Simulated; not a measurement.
**A series of single points on TaRu**

System: TaRu (P4/mmm, 2 atoms in the cell).
Method: DFT PBEsol, scalar-relativistic, plane waves, PAW, no spin polarisation.

The 5 runs differ only in the geometry, by a strain of the cell at fixed fractional positions. Against run 3, the strain is εxx = η and εyy = η. The structure derives from an entry of the Crystallography Open Database.

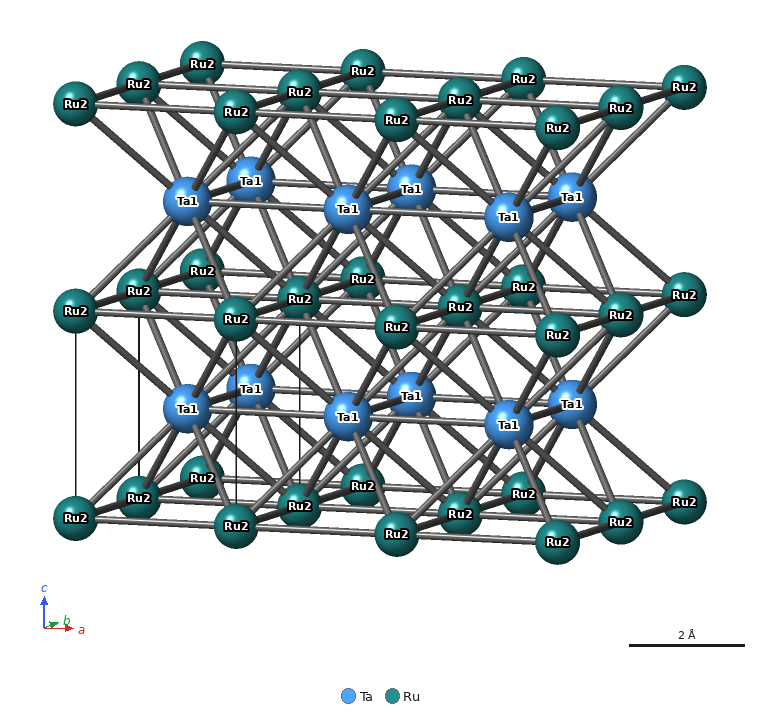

Figure 1. The structure of run 3 (ball-and-stick view of the cell of the calculation, repeated 3 × 2 × 2, seen slightly off an axis; atoms are numbered from 1 in the order of the input).

**Input of run 3**
```yaml
crystal:
  lattice:
    - [3.0234565505, 0.0, 0.0]
    - [0.0, 3.0234565505, 0.0]
    - [0.0, 0.0, 3.6582076165]
  atoms:
    - { symbol: Ta, position: [0.5, 0.5, 0.5] }
    - { symbol: Ru, position: [0.0, 0.0, 0.0] }
basis:
  ecutwfc: 420
kpoints:
  mp_grid: { grid: [20, 20, 18] }
hamiltonian:
  xc: pbesol
scf:
  occupations: { method: gaussian, width: 0.15 }
output:
  forces: true
  stress: true
  eigenvalues: true
```

Command:
```bash
dft run input.yaml --threads 2 --pin off --max-ram 5120MiB --backend cpu --events-out ev --progress --plain --runs-dir out
```

Run 2 differs from it as follows:
```diff
-    - [3.0234565505, 0.0, 0.0]
-    - [0.0, 3.0234565505, 0.0]
+    - [2.9025182885, 0.0, 0.0]
+    - [0.0, 2.9025182885, 0.0]
```

**Results, with one run withheld**

```csv
run,strain parameter η (%),"free energy per atom, from the lowest run given (meV)",pressure (GPa)
1,−8.0000,127.04,29.11
2,−4.0000,?,?
3,0.0000,0.00,−17.43
4,4.0000,184.50,−30.14
5,8.0000,484.27,−38.07
```

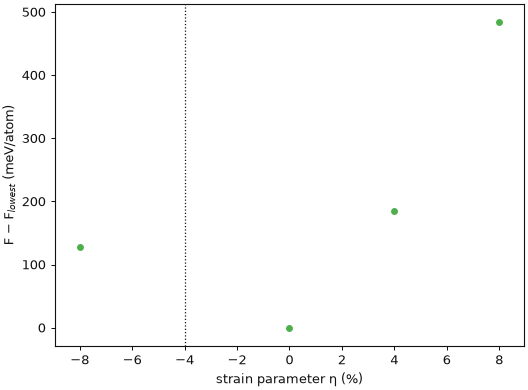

Figure 2. Free energy per atom of the runs given; the dotted line marks run 2.

What should run 2 give?

A quadratic polynomial in the coordinate, fitted to the 4 runs given, misses them by at most 10.92 meV per atom. With x = η − 1.0000, it reads F = 35.532 + 32.007 x + 4.6692 x² (meV per atom). At run 2 it gives −7.77 meV per atom, and the run itself gives −30.49. The fit has its minimum at η = −2.4275 %.

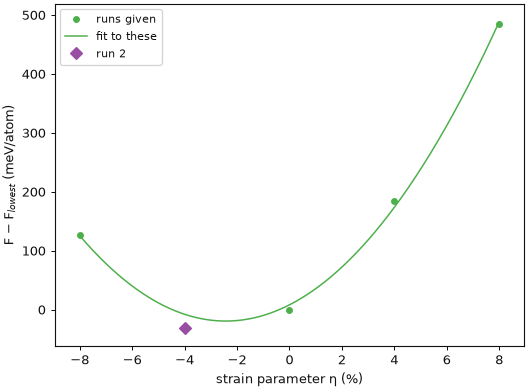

Figure 3. The fit and the withheld run.

**Output, shortened to warnings, some set-up lines, iterations and results (run 2)**
```
Basis set: ecut = 420 eV, 593 PW (Γ), exchange–correlation on 40×40×50 points (8 copies of the dense FFT grid, shifted against one another)
Symmetry: 16 space group operations
k-points: 660 of 7200
Initial density: superposition of atomic densities (neutral atoms: chi_scale 0, normalization atom), corrected by the library's trained network
[...]
SCF iter   1: F=—  HF=-15623.453279 eV  |F-HF|=—  |Δ(HF+E_count)|=         —  Δρ=6.92e-3  dr2=1.40e-2  ethr=1.77e-3  ⟨swp⟩=5.0  Hψ=52433  notcnv=0
SCF iter   2: F=—  HF=-15623.453078 eV  |F-HF|=—  |Δ(HF+E_count)|=   2.01e-4  Δρ=3.80e-3  dr2=5.11e-3  ethr=4.82e-5  ⟨swp⟩=2.3  Hψ=22583  notcnv=0
SCF iter   3: F=—  HF=-15623.452578 eV  |F-HF|=—  |Δ(HF+E_count)|=   4.99e-4  Δρ=5.27e-4  dr2=7.91e-5  ethr=1.76e-5  ⟨swp⟩=1.4  Hψ=12698  notcnv=0
SCF iter   4: F=—  HF=-15623.452602 eV  |F-HF|=—  |Δ(HF+E_count)|=   2.41e-5  Δρ=1.33e-4  dr2=4.33e-6  ethr=2.73e-7  ⟨swp⟩=2.4  Hψ=20567  notcnv=0
SCF iter   5: F=—  HF=-15623.452602 eV  |F-HF|=—  |Δ(HF+E_count)|=   5.04e-8  Δρ=3.56e-5  dr2=5.33e-7  ethr=1.49e-8  ⟨swp⟩=2.2  Hψ=19841  notcnv=0
SCF iter   6: F=-15623.452602 eV  HF=-15623.452602 eV  |F-HF|=2.02e-8  |Δ(HF+E_count)|=   9.37e-8  Δρ=8.31e-6  dr2=2.30e-8  ethr=3.45e-10  ⟨swp⟩=4.9  Hψ=47020  notcnv=0
SCF 1 converged in 6 iterations: F = -15623.452602 eV  dr2 = 2.30e-8
SCF converged after 6 iterations
Free energy (F): -15623.452602 eV
Harris-Foulkes:  -15623.452602 eV  (|F-HF|=2.02e-8)
Internal energy: -15623.426579 eV  (E = F + TS)
E sigma→0 (E₀):  -15623.439590 eV
Entropy (-TS):   -0.026024 eV (-13.012 meV/atom)
Fermi energy:    21.391395 eV
--- Per-component energies (eV) ---
  E_band       = -157.285501
  E_kinetic    = 882.356286
  E_local      = -1890.547361  (includes V_loc(G=0)·N_el)
  E_nonlocal   = 362.445772
  E_hartree    = 635.058480
  E_xc         = -407.332329
  E_vxc        = -443.628389  (∫ρ·V_xc dr)
  E_paw        = -11672.262929  (= ΣΔE_a)
  E_vpaw       = -338.023084  (= ΣTr[D̂ρ^β])
  E_aug_tail   = -0.000061  (compensation charges beyond the density's cutoff)
  E_ewald      = -3533.611380
  E_core_change = 0.466942  (= ΣΔE_core)
  E_smearing   = -0.026024  (= −TS)
  E_closure    = 0.000000  (closes the sum)
  Σ components = -15623.452602   (vs F -15623.452602, Δ=0.00e0)
--- Forces (eV/Å), atoms counted from 1 ---
  atom   1  Ta     0.00000000     0.00000000     0.00000000
  atom   2  Ru    -0.00000000     0.00000000     0.00000000
  max |Σ_I F_I| component: 2.07e-29 eV/Å
--- Stress (GPa, compression-positive) ---
        7.285816       0.000000       0.000000
        0.000000       7.285816       0.000000
        0.000000       0.000000      -9.594222
  P = ⅓ Tr σ = 1.6591 GPa (16.591 kbar)
```

Notes: Spin–orbit coupling is left out, which matters for Ta.

Run times: 5 timed runs behind this (PBEsol single point; inputs of 2 atoms) took 4.4 to 7.2 s of wall time each (median 4.9 s), on 2 threads of Intel Xeon 6975P-C (Granite Rapids). The hosts were shared, so the times are rough. The program was a development build.
